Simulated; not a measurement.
**In$_{4}$Bi$_{3}$: nudged elastic band (part 1 of 3)**

- system: In$_{4}$Bi$_{3}$ (defect cell, 7 atoms in the cell)
- method: DFT with PBE, PAW plane waves, no spin polarisation

The structure derives from an entry of the Crystallography Open Database. Figures and captions count atoms from 1; the log counts them from 0 in places.

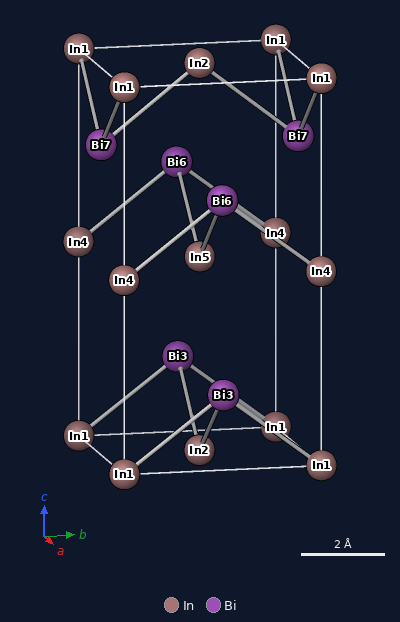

*The structure as given in the input (ball-and-stick view of the cell of the calculation, seen slightly off an axis; atoms are numbered from 1 in the order of the input).*

The input
```yaml
crystal:
  lattice:
    - [4.928785, 0.0, 0.0]
    - [0.0, 4.928785, 0.0]
    - [0.0, 0.0, 9.62042]
  atoms:
    - { symbol: In, position: [0.00120645, 0.00061531, 0.00075593] }
    - { symbol: In, position: [0.4909243, 0.49939286, 0.00082426] }
    - { symbol: Bi, position: [-0.00183669, 0.50350481, 0.19354891] }
    - { symbol: In, position: [-0.00275708, -0.00044038, 0.50170971] }
    - { symbol: In, position: [0.49818151, 0.49961105, 0.50164331] }
    - { symbol: Bi, position: [-0.00374453, 0.49788961, 0.69605214] }
    - { symbol: Bi, position: [0.50186496, -0.00212958, 0.80193991] }
kpoints:
  mp_grid: { grid: [3, 3, 2] }
magnetization:
  spin_polarized: false
scf:
  occupations: { method: gaussian, width: 0.1 }
hamiltonian:
  pseudopotentials: { kind: paw }
  xc: pbe
basis:
  ecutwfc: 420
neb:
  images: 5
  relax_end_points: true
  climbing: true
  f_tol: 0.05
  max_iterations: 40
  order_check: false
  final_atoms:
    - { symbol: In, position: [0.00120645, 0.00061531, 0.00075593] }
    - { symbol: In, position: [0.4909243, 0.49939286, 0.00082426] }
    - { symbol: Bi, position: [-0.50078402, 0.99881352, 0.30312042] }
    - { symbol: In, position: [-0.00275708, -0.00044038, 0.50170971] }
    - { symbol: In, position: [0.49818151, 0.49961105, 0.50164331] }
    - { symbol: Bi, position: [-0.00374453, 0.49788961, 0.69605214] }
    - { symbol: Bi, position: [0.50186496, -0.00212958, 0.80193991] }
```

Machine: 4 threads of AMD EPYC (Zen 5), 16 GiB of memory available, shared host.

Launched with:
```bash
dft run input.yaml --threads 4 --pin off --max-ram 8192MiB --backend cpu --events-out ev --progress --plain --runs-dir out
```

What the program printed
```
Warning: neb: disabling space-group detection — the band's intermediate images generally break the endpoint symmetry, so no spatial operation reduces the k-mesh or symmetrises the density, except that a semilocal band can use its path's symmetry ahead of convergence; time reversal is kept, so that k and −k are solved as one point where they differ and the mesh holds both, and exact exchange and, on two spinor components, a DFT+U term hold to it where the run has them: on two components no moment then forms, and a state that bears one, which a typed moment (crystal.atoms[].spin; refused beside efield: under a hybrid functional) reaches, can lie lower, under hf by electronvolts; crystal.symmetry.detect: false (a key that needs symmetry detection or time reversal refuses this as the deck is read) with time_reversal: false beside it drops time reversal too
Engine: dft, x86_64-unknown-linux-gnu
Pseudopotentials: kind: paw
Pseudopotential: In, paw, valence charge 13, recommended cutoff 420 eV (normal), In.paw
Pseudopotential: Bi, paw, valence charge 15, recommended cutoff 420 eV (normal), Bi.paw
Functional definition: PBE
  parameter kappa = 0.804
  parameter beta = 0.06672455060314922
  exchange = pbe_x(kappa = kappa, mu = beta*pi^2/3)
  correlation = pbe_c(beta = beta)
parallel-image band execution: 4 concurrent image workers
NEB image 0
Crystal: 7 atoms, lattice volume = 233.708 Å³
Basis set: ecut = 420 eV, 4581 PW (Γ), exchange–correlation on 72×72×144 points (8 copies of the dense FFT grid, shifted against one another)
Bands: 59, of which v1, the nominal top of the filled ones, is band 49 counted from 1 (48 counted from 0)
Symmetry: 1 space group operations
k-points: 10 of 18 (time reversal used)
Non-local potential: In, projectors of the file, l = 0: 2, l = 1: 2, l = 2: 2, l = 3: 2
Non-local potential: Bi, projectors of the file, l = 0: 2, l = 1: 2, l = 2: 2, l = 3: 2
PAW form: soft (Blöchl's): semilocal exchange-correlation on the pseudo side does not see the compensation charge
PAW one-centre angular grid: In, 590 points (default); XC on 64 Gauss nodes
PAW one-centre angular grid: Bi, 590 points (default); XC on 64 Gauss nodes
Initial density: superposition of atomic densities (neutral atoms: chi_scale 0, normalization atom), corrected by the library's trained network
Initial wavefunctions: pseudopotential atomic-orbital guess
Functional: x = pbe(κ = 0.804, μ = 0.2195149727645171), c = pbe(β = 0.06672455060314922)
SCF iter   1: F=—  HF=-59580.429608 eV  |F-HF|=—  |Δ(HF+E_count)|=         —  Δρ=2.34e-3  dr2=8.53e-2  ethr=1.77e-3  ⟨swp⟩=7.7  Hψ=2545  notcnv=0
preconditioner: auto → LDOS  [insulator: Δε(μ)=0.126 eV  Ē_g=16.954 eV  σ=0.100 eV  W_gap=0.50  n_scr=54 (ndim 8)  ℏωp=23.9 eV  f_vac=0.052  D(μ)=2.98/eV (n_scr^D=16)  ε∞_Penn≈3.0  β→1.0]
SCF iter   2: F=—  HF=-59580.419785 eV  |F-HF|=—  |Δ(HF+E_count)|=   9.82e-3  Δρ=1.18e-3  dr2=1.64e-2  ethr=8.79e-5  ⟨swp⟩=2.1  Hψ=765  notcnv=0
SCF iter   3: F=—  HF=-59580.417501 eV  |F-HF|=—  |Δ(HF+E_count)|=   2.28e-3  Δρ=5.00e-4  dr2=2.83e-3  ethr=1.69e-5  ⟨swp⟩=2.0  Hψ=897  notcnv=0
SCF iter   4: F=—  HF=-59580.417168 eV  |F-HF|=—  |Δ(HF+E_count)|=   3.33e-4  Δρ=1.92e-4  dr2=2.37e-4  ethr=2.92e-6  ⟨swp⟩=2.0  Hψ=891  notcnv=0
SCF iter   5: F=—  HF=-59580.417125 eV  |F-HF|=—  |Δ(HF+E_count)|=   4.33e-5  Δρ=4.80e-5  dr2=1.72e-5  ethr=2.44e-7  ⟨swp⟩=2.0  Hψ=995  notcnv=0
SCF iter   6: F=—  HF=-59580.417231 eV  |F-HF|=—  |Δ(HF+E_count)|=   1.06e-4  Δρ=1.57e-5  dr2=1.59e-6  ethr=1.78e-8  ⟨swp⟩=2.0  Hψ=992  notcnv=0
SCF iter   7: F=—  HF=-59580.417231 eV  |F-HF|=—  |Δ(HF+E_count)|=   5.37e-8  Δρ=5.96e-6  dr2=1.01e-7  ethr=1.64e-9  ⟨swp⟩=2.0  Hψ=947  notcnv=0
SCF iter   8: F=-59580.417231 eV  HF=-59580.417231 eV  |F-HF|=6.74e-9  |Δ(HF+E_count)|=   3.02e-8  Δρ=1.67e-6  dr2=1.46e-8  ethr=1.03e-10  ⟨swp⟩=4.4  Hψ=1813  notcnv=0
SCF 1 converged in 8 iterations: F = -59580.417231 eV  dr2 = 1.46e-8
  greatest PAW one-centre occupation: 0.987 electrons in one spin orbital (limit 2), on the Bi atom at site 6 (counted from 0), in its partial waves of l = 2
NSCF: frozen V_eff on 10 k-points
NEB image 6
SCF iter   1: F=—  HF=-59580.466809 eV  |F-HF|=—  |Δ(HF+E_count)|=         —  Δρ=2.35e-3  dr2=8.66e-2  ethr=1.77e-3  ⟨swp⟩=7.7  Hψ=2581  notcnv=0
preconditioner: auto → LDOS  [insulator: Δε(μ)=0.122 eV  Ē_g=16.945 eV  σ=0.100 eV  W_gap=0.51  n_scr=54 (ndim 8)  ℏωp=23.9 eV  f_vac=0.051  D(μ)=3.45/eV (n_scr^D=16)  ε∞_Penn≈3.0  β→1.0]
SCF iter   2: F=—  HF=-59580.455997 eV  |F-HF|=—  |Δ(HF+E_count)|=   1.08e-2  Δρ=9.75e-4  dr2=7.15e-3  ethr=8.93e-5  ⟨swp⟩=2.0  Hψ=701  notcnv=0
SCF iter   3: F=—  HF=-59580.455146 eV  |F-HF|=—  |Δ(HF+E_count)|=   8.51e-4  Δρ=5.11e-4  dr2=2.01e-3  ethr=7.37e-6  ⟨swp⟩=2.0  Hψ=1003  notcnv=0
SCF iter   4: F=—  HF=-59580.454846 eV  |F-HF|=—  |Δ(HF+E_count)|=   3.00e-4  Δρ=1.30e-4  dr2=2.14e-4  ethr=2.07e-6  ⟨swp⟩=2.0  Hψ=871  notcnv=0
SCF iter   5: F=—  HF=-59580.454825 eV  |F-HF|=—  |Δ(HF+E_count)|=   2.12e-5  Δρ=4.80e-5  dr2=1.38e-5  ethr=2.20e-7  ⟨swp⟩=2.2  Hψ=689  notcnv=0
SCF iter   6: F=—  HF=-59580.454905 eV  |F-HF|=—  |Δ(HF+E_count)|=   8.03e-5  Δρ=1.39e-5  dr2=1.14e-6  ethr=1.42e-8  ⟨swp⟩=2.0  Hψ=993  notcnv=0
SCF iter   7: F=-59580.454905 eV  HF=-59580.454905 eV  |F-HF|=2.18e-10  |Δ(HF+E_count)|=   1.19e-8  Δρ=4.45e-6  dr2=5.93e-8  ethr=1.03e-10  ⟨swp⟩=3.4  Hψ=2652  notcnv=0
SCF 2 converged in 7 iterations: F = -59580.454905 eV  dr2 = 5.93e-8
[... from here on the iterations of each SCF are left out, up to the last one ...]
NSCF: frozen V_eff on 10 k-points
NEB end point (image 0): max|allowed force component| = 6.157e-1 eV/Å (the criterion of neb.relax_end_points is 1.000e-2)
NEB end point (image 6): max|allowed force component| = 4.296e-1 eV/Å (the criterion of neb.relax_end_points is 1.000e-2)
NEB image 0, for its relaxation
Initial density: handed on by an earlier stage of this run
Initial wavefunctions: those handed on with the density
preconditioner: auto → LDOS  [metal: Δε(μ)=0.088 eV  Ē_g=16.953 eV  σ=0.100 eV  W_gap=0.44  n_scr=54 (ndim 8)  ℏωp=23.9 eV  f_vac=0.051  D(μ)=4.99/eV (n_scr^D=38)  β→1.0]
SCF 3 converged in 2 iterations: F = -59580.417231 eV  dr2 = 4.24e-9
NEB image 0, for its relaxation
preconditioner: auto → LDOS  [insulator: Δε(μ)=0.123 eV  Ē_g=16.888 eV  σ=0.100 eV  W_gap=0.57  n_scr=54 (ndim 8)  ℏωp=23.9 eV  f_vac=0.040  D(μ)=2.35/eV (n_scr^D=8)  ε∞_Penn≈3.0  β→1.0]
SCF 4 converged in 9 iterations: F = -59580.663113 eV  dr2 = 1.76e-8
NEB image 0, for its relaxation
preconditioner: auto → LDOS  [insulator: Δε(μ)=0.133 eV  Ē_g=16.885 eV  σ=0.100 eV  W_gap=0.58  n_scr=54 (ndim 8)  ℏωp=23.9 eV  f_vac=0.029  D(μ)=3.64/eV (n_scr^D=16)  ε∞_Penn≈3.0  β→1.0]
SCF 5 converged in 7 iterations: F = -59580.718391 eV  dr2 = 6.39e-8
NEB image 0, for its relaxation
preconditioner: auto → LDOS  [insulator: Δε(μ)=0.156 eV  Ē_g=16.895 eV  σ=0.100 eV  W_gap=0.67  n_scr=54 (ndim 8)  ℏωp=23.9 eV  f_vac=0.033  D(μ)=3.12/eV (n_scr^D=16)  ε∞_Penn≈3.0  β→1.0]
SCF 6 converged in 7 iterations: F = -59580.735009 eV  dr2 = 9.58e-9
NEB image 0, for its relaxation
preconditioner: auto → LDOS  [insulator: Δε(μ)=0.167 eV  Ē_g=16.890 eV  σ=0.100 eV  W_gap=0.69  n_scr=54 (ndim 8)  ℏωp=23.9 eV  f_vac=0.032  D(μ)=2.94/eV (n_scr^D=16)  ε∞_Penn≈3.0  β→1.0]
SCF 7 converged in 6 iterations: F = -59580.738617 eV  dr2 = 6.65e-9
NEB image 0, for its relaxation
preconditioner: auto → LDOS  [insulator: Δε(μ)=0.166 eV  Ē_g=16.890 eV  σ=0.100 eV  W_gap=0.68  n_scr=54 (ndim 8)  ℏωp=23.9 eV  f_vac=0.032  D(μ)=2.88/eV (n_scr^D=16)  ε∞_Penn≈3.0  β→1.0]
SCF 8 converged in 5 iterations: F = -59580.739130 eV  dr2 = 2.65e-8
NEB image 0, for its relaxation
preconditioner: auto → LDOS  [insulator: Δε(μ)=0.221 eV  Ē_g=16.893 eV  σ=0.100 eV  W_gap=0.64  n_scr=54 (ndim 8)  ℏωp=23.9 eV  f_vac=0.031  D(μ)=2.10/eV (n_scr^D=6)  ε∞_Penn≈3.0  β→1.0]
SCF 9 converged in 7 iterations: F = -59580.741713 eV  dr2 = 6.51e-9
NEB image 0, for its relaxation
preconditioner: auto → LDOS  [insulator: Δε(μ)=0.201 eV  Ē_g=16.890 eV  σ=0.100 eV  W_gap=0.68  n_scr=54 (ndim 8)  ℏωp=23.9 eV  f_vac=0.032  D(μ)=2.31/eV (n_scr^D=8)  ε∞_Penn≈3.0  β→1.0]
SCF 10 converged in 6 iterations: F = -59580.744383 eV  dr2 = 2.16e-8
NEB image 0, for its relaxation
preconditioner: auto → LDOS  [insulator: Δε(μ)=0.246 eV  Ē_g=16.892 eV  σ=0.100 eV  W_gap=0.70  n_scr=54 (ndim 8)  ℏωp=23.9 eV  f_vac=0.032  D(μ)=2.31/eV (n_scr^D=8)  ε∞_Penn≈3.0  β→1.0]
SCF 11 converged in 6 iterations: F = -59580.749850 eV  dr2 = 1.74e-8
NEB image 0, for its relaxation
preconditioner: auto → LDOS  [insulator: Δε(μ)=0.241 eV  Ē_g=16.904 eV  σ=0.100 eV  W_gap=0.54  n_scr=54 (ndim 8)  ℏωp=23.9 eV  f_vac=0.030  D(μ)=2.00/eV (n_scr^D=2)  ε∞_Penn≈3.0  β→1.0]
SCF 12 converged in 7 iterations: F = -59580.736604 eV  dr2 = 3.50e-8
NEB image 0, for its relaxation
preconditioner: auto → LDOS  [insulator: Δε(μ)=0.271 eV  Ē_g=16.886 eV  σ=0.100 eV  W_gap=0.76  n_scr=54 (ndim 8)  ℏωp=23.9 eV  f_vac=0.031  D(μ)=2.39/eV (n_scr^D=8)  ε∞_Penn≈3.0  β→1.0]
SCF 13 converged in 7 iterations: F = -59580.754318 eV  dr2 = 1.22e-8
NEB image 0, for its relaxation
preconditioner: auto → LDOS  [insulator: Δε(μ)=0.208 eV  Ē_g=16.886 eV  σ=0.100 eV  W_gap=0.52  n_scr=54 (ndim 8)  ℏωp=23.9 eV  f_vac=0.031  D(μ)=1.90/eV (n_scr^D=2)  ε∞_Penn≈3.0  β→1.0]
SCF 14 converged in 7 iterations: F = -59580.755334 eV  dr2 = 1.24e-8
NEB image 0, for its relaxation
preconditioner: auto → LDOS  [insulator: Δε(μ)=0.225 eV  Ē_g=16.882 eV  σ=0.100 eV  W_gap=0.62  n_scr=54 (ndim 8)  ℏωp=23.9 eV  f_vac=0.031  D(μ)=2.19/eV (n_scr^D=6)  ε∞_Penn≈3.0  β→1.0]
SCF 15 converged in 6 iterations: F = -59580.757286 eV  dr2 = 2.06e-8
NEB image 0, for its relaxation
preconditioner: auto → LDOS  [insulator: Δε(μ)=0.177 eV  Ē_g=16.876 eV  σ=0.100 eV  W_gap=0.57  n_scr=54 (ndim 8)  ℏωp=23.9 eV  f_vac=0.030  D(μ)=2.00/eV (n_scr^D=2)  ε∞_Penn≈3.0  β→1.0]
SCF 16 converged in 6 iterations: F = -59580.758132 eV  dr2 = 2.03e-8
NEB image 0, for its relaxation
preconditioner: auto → LDOS  [metal: Δε(μ)=0.036 eV  Ē_g=16.869 eV  σ=0.100 eV  W_gap=0.20  n_scr=54 (ndim 8)  ℏωp=23.9 eV  f_vac=0.030  D(μ)=2.17/eV (n_scr^D=6)  β→1.0]
SCF 17 converged in 6 iterations: F = -59580.758829 eV  dr2 = 5.83e-8
NEB image 0, for its relaxation
preconditioner: auto → LDOS  [insulator: Δε(μ)=0.246 eV  Ē_g=16.854 eV  σ=0.100 eV  W_gap=0.92  n_scr=54 (ndim 8)  ℏωp=23.9 eV  f_vac=0.029  D(μ)=0.70/eV (n_scr^D=2)  ε∞_Penn≈3.0  β→1.0]
SCF 18 converged in 7 iterations: F = -59580.760365 eV  dr2 = 9.90e-9
NEB image 0, for its relaxation
preconditioner: auto → LDOS  [insulator: Δε(μ)=0.098 eV  Ē_g=16.853 eV  σ=0.100 eV  W_gap=0.51  n_scr=54 (ndim 8)  ℏωp=23.9 eV  f_vac=0.029  D(μ)=2.03/eV (n_scr^D=2)  ε∞_Penn≈3.0  β→1.0]
SCF 19 converged in 6 iterations: F = -59580.762646 eV  dr2 = 5.63e-8
NEB image 0, for its relaxation
preconditioner: auto → Resta (q_TF=auto, 2.356 Å⁻¹)  ε∞=3.0  [insulator: Δε(μ)=0.246 eV  Ē_g=16.837 eV  σ=0.100 eV  W_gap=0.92  n_scr=54 (ndim 8)  ℏωp=23.9 eV  f_vac=0.028  D(μ)=0.48/eV (n_scr^D=0)  ε∞_Penn≈3.0]
SCF 20 converged in 7 iterations: F = -59580.761331 eV  dr2 = 7.00e-8
NEB image 0, for its relaxation
preconditioner: auto → LDOS  [insulator: Δε(μ)=0.236 eV  Ē_g=16.844 eV  σ=0.100 eV  W_gap=0.90  n_scr=54 (ndim 8)  ℏωp=23.9 eV  f_vac=0.029  D(μ)=0.85/eV (n_scr^D=2)  ε∞_Penn≈3.0  β→1.0]
SCF 21 converged in 6 iterations: F = -59580.769212 eV  dr2 = 4.73e-8
NEB image 0, for its relaxation
preconditioner: auto → Resta (q_TF=auto, 2.356 Å⁻¹)  ε∞=3.0  [insulator: Δε(μ)=0.301 eV  Ē_g=16.840 eV  σ=0.100 eV  W_gap=0.97  n_scr=54 (ndim 8)  ℏωp=23.9 eV  f_vac=0.028  D(μ)=0.35/eV (n_scr^D=0)  ε∞_Penn≈3.0]
SCF 22 converged in 7 iterations: F = -59580.768359 eV  dr2 = 2.40e-8
NEB image 0, for its relaxation
preconditioner: auto → LDOS  [insulator: Δε(μ)=0.260 eV  Ē_g=16.843 eV  σ=0.100 eV  W_gap=0.93  n_scr=54 (ndim 8)  ℏωp=23.9 eV  f_vac=0.028  D(μ)=0.55/eV (n_scr^D=2)  ε∞_Penn≈3.0  β→1.0]
SCF 23 converged in 6 iterations: F = -59580.772609 eV  dr2 = 1.75e-8
NEB image 0, for its relaxation
preconditioner: auto → LDOS  [insulator: Δε(μ)=0.257 eV  Ē_g=16.848 eV  σ=0.100 eV  W_gap=0.93  n_scr=54 (ndim 8)  ℏωp=23.9 eV  f_vac=0.028  D(μ)=0.58/eV (n_scr^D=2)  ε∞_Penn≈3.0  β→1.0]
SCF 24 converged in 6 iterations: F = -59580.772697 eV  dr2 = 6.61e-9
NEB image 0, for its relaxation
preconditioner: auto → Resta (q_TF=auto, 2.356 Å⁻¹)  ε∞=3.0  [insulator: Δε(μ)=0.267 eV  Ē_g=16.845 eV  σ=0.100 eV  W_gap=0.94  n_scr=54 (ndim 8)  ℏωp=23.9 eV  f_vac=0.028  D(μ)=0.51/eV (n_scr^D=0)  ε∞_Penn≈3.0]
SCF 25 converged in 5 iterations: F = -59580.773144 eV  dr2 = 9.47e-8
NEB image 0, for its relaxation
preconditioner: auto → Resta (q_TF=auto, 2.356 Å⁻¹)  ε∞=3.0  [insulator: Δε(μ)=0.267 eV  Ē_g=16.846 eV  σ=0.100 eV  W_gap=0.94  n_scr=54 (ndim 8)  ℏωp=23.9 eV  f_vac=0.028  D(μ)=0.51/eV (n_scr^D=0)  ε∞_Penn≈3.0]
SCF 26 converged in 5 iterations: F = -59580.773096 eV  dr2 = 3.18e-8
NEB image 0, for its relaxation
preconditioner: auto → LDOS  [insulator: Δε(μ)=0.256 eV  Ē_g=16.846 eV  σ=0.100 eV  W_gap=0.93  n_scr=54 (ndim 8)  ℏωp=23.9 eV  f_vac=0.028  D(μ)=0.58/eV (n_scr^D=2)  ε∞_Penn≈3.0  β→1.0]
SCF 27 converged in 5 iterations: F = -59580.773169 eV  dr2 = 7.34e-9
NEB image 0
SCF 28 converged in 2 iterations: F = -59580.773169 eV  dr2 = 7.76e-9
NSCF: frozen V_eff on 10 k-points
NEB end point (image 0): relaxed in 154 SCF iterations, 0.355938 eV lower, largest move of an atom 0.488 Å; not tested for a saddle point
NEB image 6, for its relaxation
preconditioner: auto → LDOS  [metal: Δε(μ)=0.069 eV  Ē_g=16.944 eV  σ=0.100 eV  W_gap=0.35  n_scr=54 (ndim 8)  ℏωp=23.9 eV  f_vac=0.051  D(μ)=5.67/eV (n_scr^D=38)  β→1.0]
SCF 29 converged in 2 iterations: F = -59580.454905 eV  dr2 = 2.37e-8
```

The run behind this (7 atoms in its input) needed 2.1 min on 4 threads of AMD EPYC 9R45 (Zen 5). The machine was shared, and the program was a development build.
